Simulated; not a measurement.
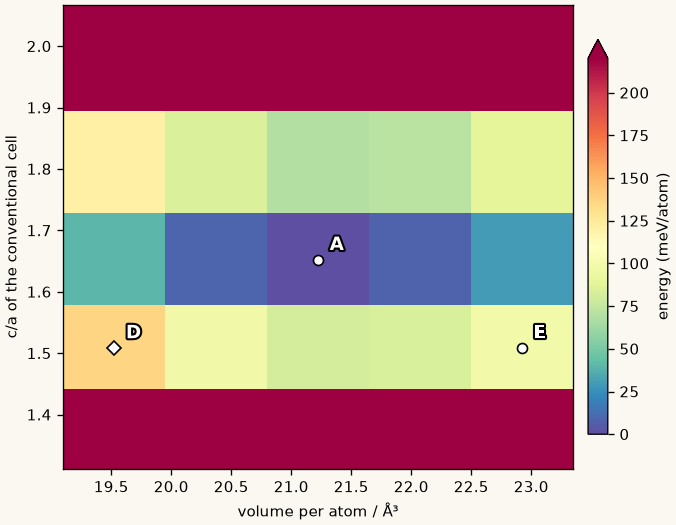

SiGe (P6_3mc, No. 186; 4 atoms in the cell). The energy is mapped over volume and the cell's shape. First axis: volume per atom. Second axis: c/a of the conventional cell. Nothing is relaxed (fractional coordinates fixed). The scan uses a 5 × 5 grid. Points are written as (first, second). Energies: meV/atom, counted from the lowest grid point. The band gap closes in part of the range. Level of theory: DFT PBEsol, scalar-relativistic, plane waves, PAW. Settings: cutoff 420 eV, k-mesh 12×12×6 in the order of the run's cell vectors, gaussian smearing 0.03 eV, no spin polarisation.

In the figure: one coloured cell a grid point, one colour for all values above the top of the scale, lettered points.

### Is D the lowest point of the computed grid?

No. D lies 136 meV/atom above the lowest grid point, which is at (21.22 Å³, 1.652).

### Rank the lettered points by energy, lowest first.

A (0 meV/atom), E (99 meV/atom), D (136 meV/atom).

PAW datasets: the set soft_1.

Timing: the run behind this (4 atoms in its input) took 5.7 min on one thread of Intel Xeon Platinum 8259CL (Skylake/Cascade Lake). Command: `dft run input.yaml --threads 1 --pin off --max-ram 2048MiB --backend cpu --events-out ev --progress --plain --runs-dir out`. The host was shared, so the time is rough. The program was a development build.
